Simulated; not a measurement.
**Run report: MoTe$_{2}$, single-point calculation**

- system: MoTe$_{2}$ (slab, 6 atoms in the cell)
- method: DFT PBE+D3(BJ), scalar-relativistic, plane waves, PAW, PAW set soft_1, no spin polarisation

The structure derives from an entry of the Crystallography Open Database.

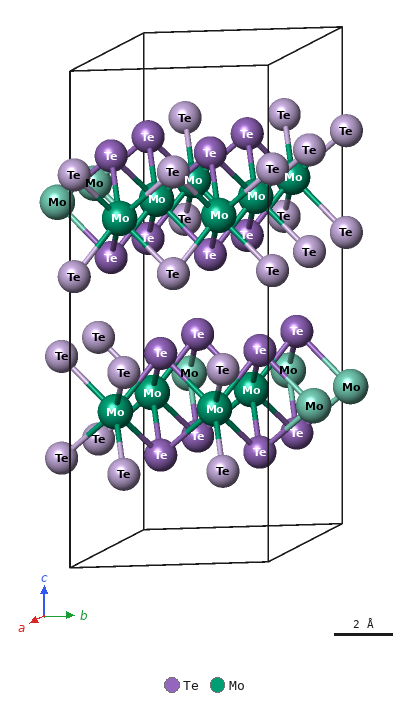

*The structure (ball-and-stick view of the 2 × 2 repeat of the cell, with the vacuum cut short, seen slightly off an axis; neighbours outside the cell are drawn fainter). An atom can appear more than once, as a periodic image.*

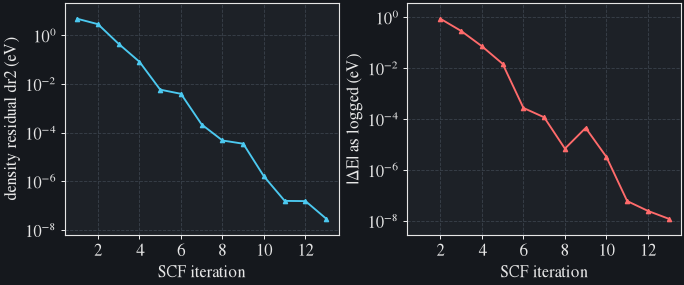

*Convergence of the self-consistent field: density residual dr2 and size of the energy change against the SCF iteration.*

The residual falls at every step.

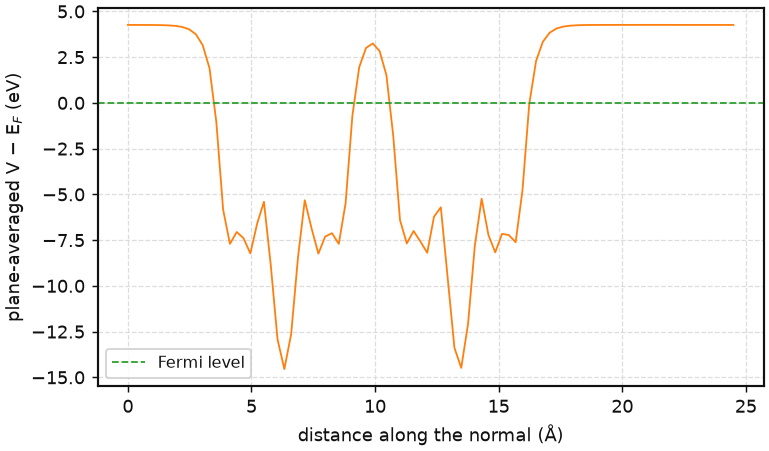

*Plane average of the electrostatic potential energy of an electron across the cell, from the Fermi level.*

The vacuum level lies 4.26 eV above the Fermi level.

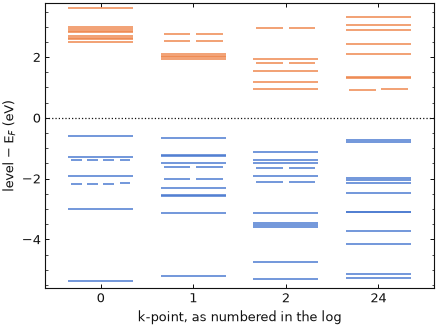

*Kohn–Sham levels near the Fermi level (dotted) at the few k-points that the log prints; levels within 0.02 eV of each other stand side by side.*

Among these points the highest filled and lowest empty levels are 1.55 eV apart; the gap on the full mesh, 1.08 eV, has an edge at a point that isn't printed.

These pictures come from the run below.

### Input
```yaml
crystal:
  lattice:
    - [3.5038815618, 0.0, 0.0]
    - [-1.7519407809, 3.0344504444, 0.0]
    - [0.0, 0.0, 24.7677192917]
  atoms:
    - { symbol: Te, position: [0.3333333333, 0.6666666667, 0.1816881057] }
    - { symbol: Mo, position: [0.6666666667, 0.3333333333, 0.2550468918] }
    - { symbol: Te, position: [0.3333333333, 0.6666666667, 0.328405678] }
    - { symbol: Te, position: [0.3333333333, 1.1666666667, 0.4689111464] }
    - { symbol: Mo, position: [0.0, 1.5, 0.5422699325] }
    - { symbol: Te, position: [0.3333333333, 1.1666666667, 0.6156287187] }
basis:
  ecutwfc: 420
kpoints:
  mp_grid: { grid: [9, 9, 1] }
hamiltonian:
  xc: pbe
  pseudopotentials: { kind: paw, paw: { folder: soft_1 } }
  dispersion: d3bj
scf:
  occupations: { method: gaussian, width: 0.05 }
output:
  forces: true
  eigenvalues: true
efield:
  axis: 3
  dipole_correction: true
  ramp_width: 0.04
```

Run as:
```bash
dft run input.yaml --threads 1 --pin off --max-ram 3072MiB --backend cpu --events-out ev --progress --plain --runs-dir out
```

### Log
```
Engine: dft, aarch64-unknown-linux-gnu
Pseudopotentials: kind: paw
Pseudopotential: Te, paw, valence charge 16, recommended cutoff 420 eV (normal), [file]
Pseudopotential: Mo, paw, valence charge 14, recommended cutoff 420 eV (normal), [file]
Functional definition: PBE
  parameter kappa = 0.804
  parameter beta = 0.06672455060314922
  exchange = pbe_x(kappa = kappa, mu = beta*pi^2/3)
  correlation = pbe_c(beta = beta)
Crystal: 6 atoms, lattice volume = 263.339 Å³
Basis set: ecut = 420 eV, 5141 PW (Γ), exchange–correlation on 48×48×360 points (8 copies of the dense FFT grid, shifted against one another)
Bands: 56, of which v1, the nominal top of the filled ones, is band 46 counted from 1 (45 counted from 0)
Symmetry: 2 space group operations
k-points: 25 of 81 (time reversal used)
Non-local potential: Te, projectors of the file, l = 0: 2, l = 1: 2, l = 2: 2, l = 3: 1
Non-local potential: Mo, projectors of the file, l = 0: 3, l = 1: 2, l = 2: 2, l = 3: 1
PAW form: soft (Blöchl's): semilocal exchange-correlation on the pseudo side does not see the compensation charge
PAW one-centre angular grid: Te, 590 points (default); XC on 64 Gauss nodes
PAW one-centre angular grid: Mo, 590 points (default); XC on 64 Gauss nodes
Initial density: superposition of atomic densities (neutral atoms: chi_scale 0, normalization atom)
Initial wavefunctions: pseudopotential atomic-orbital guess
Functional: x = pbe(κ = 0.804, μ = 0.2195149727645171), c = pbe(β = 0.06672455060314922)
SCF iter   1: F=—  HF=-37837.881951 eV  |F-HF|=—  |Δ(HF+E_count)|=         —  Δρ=3.68e-2  dr2=4.83e0  ethr=3.10e-3  p=-0.000 e·Å  D=-8.90e-8 V/Å  ΔV_dip=0.00 eV  dr2_dipole=2.07e-8  V_vac-E_F(+/−)=4.98/4.98 eV  ⟨swp⟩=11.4  Hψ=6555  notcnv=0
efield: sawtooth ramp at fractional position 0.8787 (placed from the atoms, in the widest stretch of the axis that holds none; the zero of the levels goes with the place), width 0.0400; the density the first Hamiltonian is built on has a dipole p = -0.000 e·Å; the dipole correction subtracts the counter field D = -8.90e-8 V/Å, which shifts the + side's vacuum level by +0.00 eV against the − side's; the planar-averaged density in the ramp window peaks in size at 5.7e-7 e/Å³
preconditioner: auto → Resta (q_TF=auto, 2.290 Å⁻¹)  ε∞=4.2  [insulator: Δε(μ)=1.151 eV  Ē_g=7.692 eV  σ=0.050 eV  W_gap=1.00  n_scr=60 (ndim 8)  ℏωp=13.7 eV  f_vac=0.421  D(μ)=0.00/eV (n_scr^D=0)  ε∞_Penn≈4.2  vacuum switching on, ρ_ref=4.3e-3 e/Å³]
SCF iter   2: F=—  HF=-37837.000767 eV  |F-HF|=—  |Δ(HF+E_count)|=   8.81e-1  Δρ=1.64e-2  dr2=2.89e0  ethr=3.10e-3  p=-0.000 e·Å  D=-2.24e-5 V/Å  ΔV_dip=0.00 eV  dr2_dipole=4.48e-8  V_vac-E_F(+/−)=5.33/5.33 eV  ⟨swp⟩=3.0  Hψ=2567  notcnv=0  defer=74
SCF iter   3: F=—  HF=-37836.708689 eV  |F-HF|=—  |Δ(HF+E_count)|=   2.92e-1  Δρ=1.19e-2  dr2=4.47e-1  ethr=3.10e-3  p=0.000 e·Å  D=2.41e-6 V/Å  ΔV_dip=-0.00 eV  dr2_dipole=7.91e-9  V_vac-E_F(+/−)=4.59/4.59 eV  ⟨swp⟩=2.6  Hψ=1797  notcnv=0  defer=74
SCF iter   4: F=—  HF=-37836.635489 eV  |F-HF|=—  |Δ(HF+E_count)|=   7.32e-2  Δρ=5.03e-3  dr2=8.23e-2  ethr=4.86e-4  p=-0.000 e·Å  D=-3.32e-6 V/Å  ΔV_dip=0.00 eV  dr2_dipole=2.13e-8  V_vac-E_F(+/−)=4.50/4.50 eV  ⟨swp⟩=2.0  Hψ=1888  notcnv=0  defer=74
SCF iter   5: F=—  HF=-37836.620580 eV  |F-HF|=—  |Δ(HF+E_count)|=   1.49e-2  Δρ=9.99e-4  dr2=5.87e-3  ethr=8.94e-5  p=0.000 e·Å  D=4.35e-5 V/Å  ΔV_dip=-0.00 eV  dr2_dipole=4.65e-7  V_vac-E_F(+/−)=4.34/4.34 eV  ⟨swp⟩=2.0  Hψ=1898  notcnv=0  defer=74
SCF iter   6: F=—  HF=-37836.620305 eV  |F-HF|=—  |Δ(HF+E_count)|=   2.76e-4  Δρ=3.72e-4  dr2=3.96e-3  ethr=6.38e-6  p=-0.000 e·Å  D=-7.09e-5 V/Å  ΔV_dip=0.00 eV  dr2_dipole=1.17e-6  V_vac-E_F(+/−)=4.33/4.33 eV  ⟨swp⟩=2.2  Hψ=1723  notcnv=0  defer=74
SCF iter   7: F=—  HF=-37836.620187 eV  |F-HF|=—  |Δ(HF+E_count)|=   1.18e-4  Δρ=1.55e-4  dr2=2.16e-4  ethr=4.31e-6  p=0.000 e·Å  D=2.65e-5 V/Å  ΔV_dip=-0.00 eV  dr2_dipole=1.60e-7  V_vac-E_F(+/−)=4.29/4.29 eV  ⟨swp⟩=2.0  Hψ=1509  notcnv=0  defer=74
SCF iter   8: F=—  HF=-37836.620180 eV  |F-HF|=—  |Δ(HF+E_count)|=   6.94e-6  Δρ=7.07e-5  dr2=4.78e-5  ethr=2.35e-7  p=-0.000 e·Å  D=-1.51e-4 V/Å  ΔV_dip=0.00 eV  dr2_dipole=4.88e-6  V_vac-E_F(+/−)=4.27/4.27 eV  ⟨swp⟩=2.2  Hψ=1947  notcnv=0  defer=74
SCF iter   9: F=—  HF=-37836.620225 eV  |F-HF|=—  |Δ(HF+E_count)|=   4.52e-5  Δρ=6.02e-5  dr2=3.52e-5  ethr=5.20e-8  p=0.000 e·Å  D=1.49e-4 V/Å  ΔV_dip=-0.00 eV  dr2_dipole=4.86e-6  V_vac-E_F(+/−)=4.26/4.27 eV  ⟨swp⟩=2.0  Hψ=1657  notcnv=0  defer=74
SCF iter  10: F=—  HF=-37836.620222 eV  |F-HF|=—  |Δ(HF+E_count)|=   3.28e-6  Δρ=1.54e-5  dr2=1.59e-6  ethr=3.82e-8  p=0.000 e·Å  D=2.21e-5 V/Å  ΔV_dip=-0.00 eV  dr2_dipole=9.72e-8  V_vac-E_F(+/−)=4.26/4.26 eV  ⟨swp⟩=2.0  Hψ=1454  notcnv=0  defer=74
SCF iter  11: F=—  HF=-37836.620222 eV  |F-HF|=—  |Δ(HF+E_count)|=   6.04e-8  Δρ=4.65e-6  dr2=1.57e-7  ethr=1.73e-9  p=0.000 e·Å  D=1.28e-5 V/Å  ΔV_dip=-0.00 eV  dr2_dipole=2.80e-8  V_vac-E_F(+/−)=4.26/4.26 eV  ⟨swp⟩=2.0  Hψ=1757  notcnv=0  defer=74
SCF iter  12: F=—  HF=-37836.620222 eV  |F-HF|=—  |Δ(HF+E_count)|=   2.48e-8  Δρ=3.40e-6  dr2=1.54e-7  ethr=1.09e-10  p=-0.000 e·Å  D=-1.79e-5 V/Å  ΔV_dip=0.00 eV  dr2_dipole=4.96e-8  V_vac-E_F(+/−)=4.26/4.26 eV  ⟨swp⟩=14.7  Hψ=6304  notcnv=0
SCF iter  13: F=-37836.620222 eV  HF=-37836.620222 eV  |F-HF|=3.29e-8  |Δ(HF+E_count)|=   1.22e-8  Δρ=1.46e-6  dr2=2.90e-8  ethr=1.09e-10  p=0.000 e·Å  D=6.47e-6 V/Å  ΔV_dip=-0.00 eV  dr2_dipole=6.99e-9  V_vac-E_F(+/−)=4.26/4.26 eV  ⟨swp⟩=3.0  Hψ=4536  notcnv=0
SCF 1 converged in 13 iterations: F = -37836.620222 eV  dr2 = 2.90e-8
  greatest PAW one-centre occupation: 0.999 electrons in one spin orbital (limit 2), on the Mo atom at site 1 (counted from 0), in its partial waves of l = 0
SCF converged after 13 iterations
Free energy (F): -37836.620222 eV
Harris-Foulkes:  -37836.620222 eV  (|F-HF|=3.29e-8)
Internal energy: -37836.620222 eV  (E = F + TS)
E sigma→0 (E₀):  -37836.620222 eV
Fermi energy:    5.494012 eV
Dipole field:    D = -0.000092 V/Å  (p = -0.000133 e·Å, saw-weighted, corrected)
Work function:   Φ+ = 4.2635 eV   Φ− = 4.2613 eV
Levels:          The Fermi level and band energies are counted from a zero that moves with the ramp; work functions are not
--- Per-component energies (eV) ---
  E_band       = -1823.210440
  E_kinetic    = 1536.295845
  E_local      = -70497.747217  (includes V_loc(G=0)·N_el)
  E_nonlocal   = 565.194671
  E_hartree    = 34664.721521
  E_xc         = -842.333973
  E_vxc        = -847.365287  (∫ρ·V_xc dr)
  E_paw        = -25112.453448  (= ΣΔE_a)
  E_vpaw       = -1909.043919  (= ΣTr[D̂ρ^β])
  E_aug_tail   = 0.000465  (compensation charges beyond the density's cutoff)
  E_efield     = 0.000000  (sawtooth field / dipole correction)
  E_vefield    = 0.000000  (∫n·V_field dr)
  E_ewald      = 21852.491426
  E_disp       = -2.789513  (pairwise vdW)
  E_smearing   = -0.000000  (= −TS)
  E_closure    = -0.000000  (closes the sum)
  Σ components = -37836.620222   (vs F -37836.620222, Δ=0.00e0)
--- Forces (eV/Å), atoms counted from 1 ---
  atom   1  Te     0.00576128     0.00332628     0.01259437
  atom   2  Mo    -0.02141144    -0.01236190     0.01167091
  atom   3  Te    -0.01689227    -0.00975276     0.00308508
  atom   4  Te     0.01689236     0.00975281    -0.00314585
  atom   5  Mo     0.02141165     0.01236202    -0.01160698
  atom   6  Te    -0.00576135    -0.00332632    -0.01258528
  max |Σ_I F_I| component: 1.22e-5 eV/Å
--- Band table (eV; the first three rows and the last of 25) ---
  k-point 0: bands = ["-55.7291", "-55.7291", "-31.6205", "-31.6205", "-31.6201", "-31.6200", "-31.6069", "-31.6069", "-31.6068", "-31.6067", "-31.5547", "-31.5531", "-31.5529", "-31.5526", "-31.5352", "-31.5350", "-31.5350", "-31.5348", "-31.5338", "-31.5320", "-31.5135", "-31.5133", "-29.8996", "-29.8996", "-29.7331", "-29.7331", "-29.7329", "-29.7329", "-7.8802", "-7.7326", "-6.9784", "-6.7679", "-0.4886", "0.1165", "2.4864", "3.3194", "3.3245", "3.3293", "3.3341", "3.5945", "4.0938", "4.1005", "4.1066", "4.1127", "4.2074", "4.8807", "7.9927", "8.0783", "8.1376", "8.1731", "8.3250", "8.3607", "8.4160", "8.4911", "9.1078", "9.3171"]
  k-point 1: bands = ["-55.7279", "-55.7279", "-31.6195", "-31.6194", "-31.6175", "-31.6175", "-31.6084", "-31.6082", "-31.6042", "-31.6041", "-31.5558", "-31.5544", "-31.5539", "-31.5535", "-31.5380", "-31.5378", "-31.5354", "-31.5353", "-31.5324", "-31.5308", "-31.5122", "-31.5120", "-29.8912", "-29.8912", "-29.7501", "-29.7501", "-29.7362", "-29.7362", "-7.7047", "-7.5582", "-6.8505", "-6.6477", "-0.2981", "0.3025", "2.3539", "2.9341", "2.9557", "3.1712", "3.4707", "3.4708", "3.8798", "3.8802", "4.0156", "4.2256", "4.2706", "4.8346", "7.4413", "7.4888", "7.5145", "7.5867", "8.0247", "8.0273", "8.2429", "8.2440", "9.3498", "9.5497"]
  k-point 2: bands = ["-55.7251", "-55.7250", "-31.6194", "-31.6193", "-31.6110", "-31.6109", "-31.6103", "-31.6103", "-31.5976", "-31.5975", "-31.5592", "-31.5583", "-31.5560", "-31.5559", "-31.5437", "-31.5435", "-31.5364", "-31.5363", "-31.5291", "-31.5281", "-31.5088", "-31.5086", "-29.8703", "-29.8703", "-29.7930", "-29.7930", "-29.7442", "-29.7442", "-7.2060", "-7.0656", "-6.4887", "-6.3103", "0.1888", "0.7533", "1.8947", "1.9780", "2.0423", "2.3674", "3.3968", "3.3983", "3.5899", "3.8549", "3.8585", "4.0080", "4.1174", "4.3609", "6.4416", "6.6652", "7.0293", "7.3013", "7.3135", "7.4234", "8.4534", "8.4543", "9.9038", "10.0995"]
  k-point 24: bands = ["-55.7191", "-55.7191", "-31.6291", "-31.6289", "-31.6062", "-31.6060", "-31.5964", "-31.5963", "-31.5869", "-31.5867", "-31.5664", "-31.5654", "-31.5634", "-31.5622", "-31.5475", "-31.5473", "-31.5395", "-31.5391", "-31.5242", "-31.5225", "-31.5019", "-31.5017", "-29.8722", "-29.8722", "-29.8273", "-29.8273", "-29.7702", "-29.7702", "-5.7330", "-5.5948", "-5.4511", "-5.3276", "-0.5191", "-0.3860", "0.2067", "0.3533", "1.3334", "1.7667", "2.3800", "2.4010", "3.0160", "3.3594", "3.4561", "3.5141", "4.7105", "4.7498", "6.4271", "6.4415", "6.8110", "6.8364", "7.6015", "7.9137", "8.3933", "8.5579", "8.8196", "9.5072"]
```

### Key numbers

| quantity | value |
| --- | --- |
| outcome | converged |
| electrons treated | 92 |
| free energy | −37836.6202 eV |
| vacuum level above the Fermi level, top face | 4.26 eV |
| vacuum level above the Fermi level, bottom face | 4.26 eV |
| Fermi energy | 5.494 eV |
| gap on the k-point mesh | 1.08 eV |
| work function (upper face) | 4.26 eV |
| largest force (length of the vector) | 0.027 eV/Å |
| hardware | 1 thread of Arm Neoverse V1, 24 GiB of memory available, shared host |
| wall time | 52 s |
| peak memory | 0.57 GiB |
